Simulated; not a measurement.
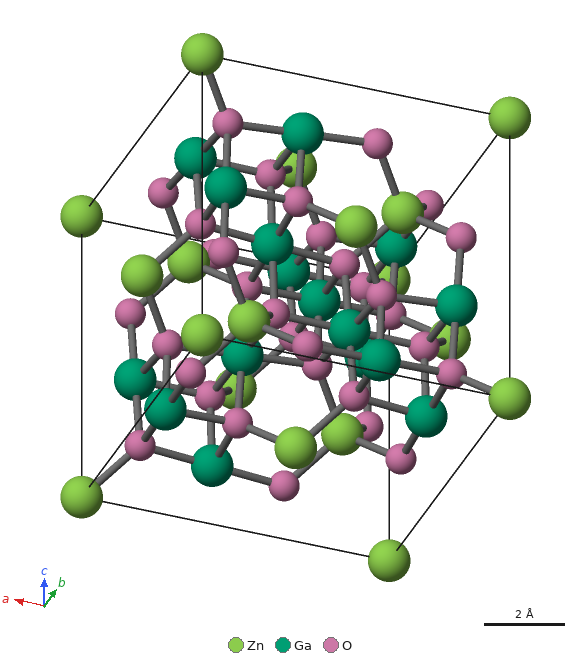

Ball-and-stick drawing of the structure, looking from a general direction. The lines enclose the drawn cell (a repeat of the simulation cell); boundary atoms appear with their images.

Notes on the structure:

The formula is ZnGa2O4. Within 0.01 Å the space group is Fd-3m (No. 227), face-centred cubic: spinel. Atoms per cell: 56 (8 Zn, 16 Ga, 32 O). Each Zn has four O in a tetrahedral arrangement at about 2.0 Å. Each Ga has six O in a distorted octahedral arrangement at about 2.0 Å. The coordination shell of O holds three Ga and one Zn (about 2.0 Å to Ga, 2.0 Å to Zn). The bonds build a three-dimensional framework.

Provenance: a structure listed in the Materials Project. The atoms were relaxed in a fixed cell with DFT PBEsol, scalar-relativistic, plane waves, PAW.

Timing: a run of the PBEsol relaxation behind this (14 atoms in its input) took 3.7 s (wall time) on 8 threads of Arm Neoverse V1, with a peak memory of 0.69 GiB. The host was shared with other jobs. The program was a development build.
